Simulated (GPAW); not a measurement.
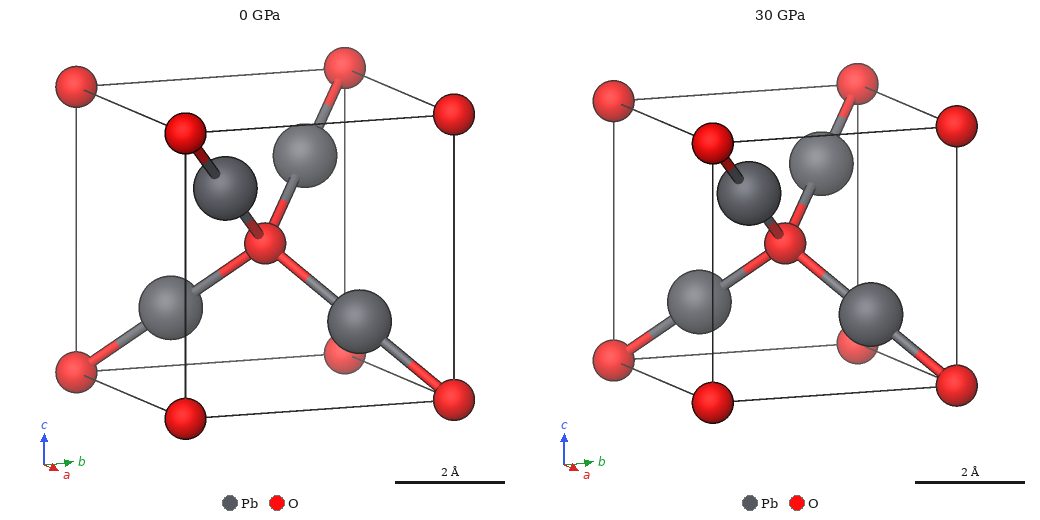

Pb2O, cuprite (Cu₂O) type, space group Pn-3m (No. 224), relaxed (cell and atoms) under a series of hydrostatic pressures; the conventional cell is drawn at the lowest and the highest, to one scale (sticks follow a distance rule). The start was a structure as deposited in the Crystallography Open Database.

Alike in all runs: GPAW 26.7.0; functional PBEsol; potentials PAW data sets generated in the run's folder for this functional; cutoff 800 eV; k mesh 4 × 4 × 4 on the run's cell of 6 atoms; occupations fermi-dirac, width 0.05 eV; no spin polarisation; no spin-orbit coupling.

| pressure (GPa) | volume (Å³/atom) | a (Å) |
| --- | --- | --- |
| 0.0 | 25.685 | 5.361 |
| 2.0 | 24.845 | 5.302 |
| 5.0 | 23.820 | 5.228 |
| 10.0 | 22.458 | 5.127 |
| 20.1 | ? | ? |
| 29.9 | 19.272 | 4.872 |

Fit a third-order Birch-Murnaghan equation to the rows given and use it to fill in the volume that is left out.

The fit gives V0 = 25.69 Å³/atom, B0 = 55 GPa and B0′ = 4.3, which puts the volume at 20.1 GPa at 20.56 Å³/atom. The run gave volume 20.541 Å³/atom; a 4.977 Å.

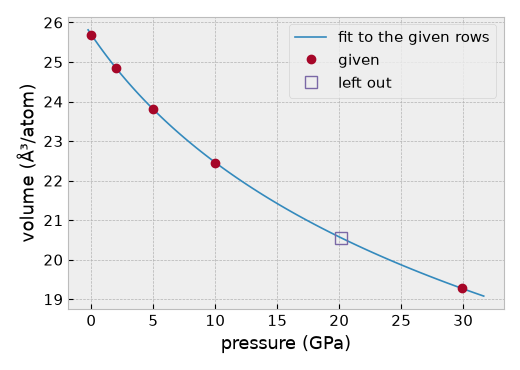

Volume against pressure, with the fit. The structure was kept in its own symmetry, so a change to another phase within this range wouldn't be seen.

Caveat: later steps reuse the first step's grids; spin-orbit coupling is left out, which matters for Pb, in volumes and forces too.

Cost: 6 timed runs behind this (PBEsol cell relaxation; inputs of 6 atoms) needed 4.3 to 8.1 min of wall time each (median 6.8 min), on one thread of Arm Neoverse V1. The hosts were shared, so the times are rough.
